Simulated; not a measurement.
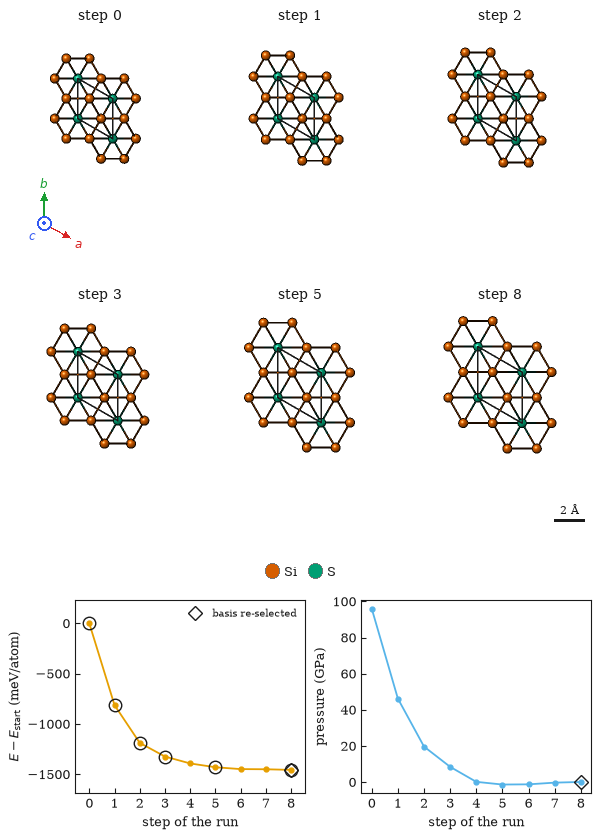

Frames of a relaxation of a crystal of Si2S (a generated structure, set up in P6_3/mmc) (coarse preliminary run), marked on the history of the run. The picture is a ball-and-stick view of the cell of the calculation, seen along the c axis.

Case: Hf → Si on all its sites, cell and atoms relaxed.

Theory: DFT r2SCAN, scalar-relativistic, plane waves, PAW.

Input file:
```yaml
crystal:
  lattice:
    - [2.7105689967, 0.0, 0.0]
    - [-1.3552844984, 2.3474216099, 0.0]
    - [0.0, 0.0, 9.4115990142]
  atoms:
    - { symbol: Si, position: [0.6666666667, 0.3333333333, 0.8997311427] }
    - { symbol: Si, position: [0.3333333333, 0.6666666667, 0.3997311427] }
    - { symbol: Si, position: [0.6666666667, 0.3333333333, 0.6002688573] }
    - { symbol: Si, position: [0.3333333333, 0.6666666667, 0.1002688573] }
    - { symbol: S, position: [0.0, 0.0, 0.75] }
    - { symbol: S, position: [0.0, 0.0, 0.25] }
basis:
  ecutwfc: 500
kpoints:
  mp_grid: { grid: [12, 12, 2] }
hamiltonian:
  xc: r2scan
scf:
  occupations: { method: gaussian, width: 0.1 }
output:
  forces: true
  stress: true
  eigenvalues: true
relax:
  adjacent_minimum: "off"
  f_tol: 0.05
  max_steps: 60
  cell: { stress_tol: 0.5 }
```

Run as
```bash
dft run input.yaml --threads 1 --pin off --max-ram 2560MiB --backend cpu --events-out ev --progress --plain --runs-dir out
```

### What happens along the run?

The largest moves relative to the cell, 0.28 Å, are those of Si1, Si2, Si3 and Si4. Si2 goes along +c. S stays in place. The drawn cell changes as follows: a = b 2.711 → 3.444 Å (+27.0 %), c 9.412 → 9.489 Å (+0.8 %); the volume changes by +62.7 %. Some distances before and after: Si1–Si1 2.711 → 3.444 Å, S5–S5 2.711 → 3.444 Å, Si1–Si3 2.818 → 3.411 Å, Si1–S5 2.106 → 2.620 Å. Among the angles between lasting bonds that change: Si3–Si2–Si3 67.1° → 92.0°, Si3–Si2–S6 106.1° → 92.7°, Si2–S6–Si4 84.0° → 81.3°. The space group stays P6_3/mmc (No. 194). Over 7 accepted moves (8 points after the start) the energy falls by 1456 meV per atom. The largest force component goes from 6 to 0.011 eV/Å. Pressure: 96.02 GPa at the start and 0.09 GPa at the end. At 1 point the geometry stayed and the basis and grid were re-selected for the new cell (energy shift of 6.1 meV per atom at most each time). Energy changes below include the shifts from bases selected anew. From step 0 to 1: Si atoms move most (0.06 Å), volume +15.3 %, energy −812 meV per atom. From step 1 to 2: Si atoms move most (0.05 Å), volume +13.6 %, energy −375 meV per atom. From step 2 to 3: Si atoms move most (0.04 Å), volume +9.3 %, energy −136 meV per atom. From step 3 to 5: Si atoms move most (0.07 Å), volume +12.6 %, energy −106 meV per atom. From step 5 to 8: Si atoms move most (0.08 Å), volume +1.0 %, energy −26.2 meV per atom.

```
step  E − E(0), meV/atom  largest force component, eV/Å  pressure, GPa  volume, Å³/atom                      note
   0                0.00                         5.9770          96.02            9.981                          
   1             -812.03                         2.8020          46.24           11.507                          
   2            -1187.39                         1.1681          19.68           13.075                          
   3            -1323.06                         0.7117           8.47           14.291                          
   4            -1391.76                         0.5409           0.16           15.472                          
   5            -1429.51                         0.7709          -1.33           16.085                          
   6            -1447.96                         0.2434          -1.22           16.369                          
   7            -1449.62                         0.0177          -0.28           16.241                          
   8            -1455.75                         0.0111           0.09           16.241  same geometry, new basis
```

Run time: the r2SCAN cell relaxation behind this (6 atoms in its input) took 45 s of wall time on one thread of virtual AMD Turin (Zen 5), with a peak memory of 0.67 GiB. The host was shared with other jobs. The program was a development build.
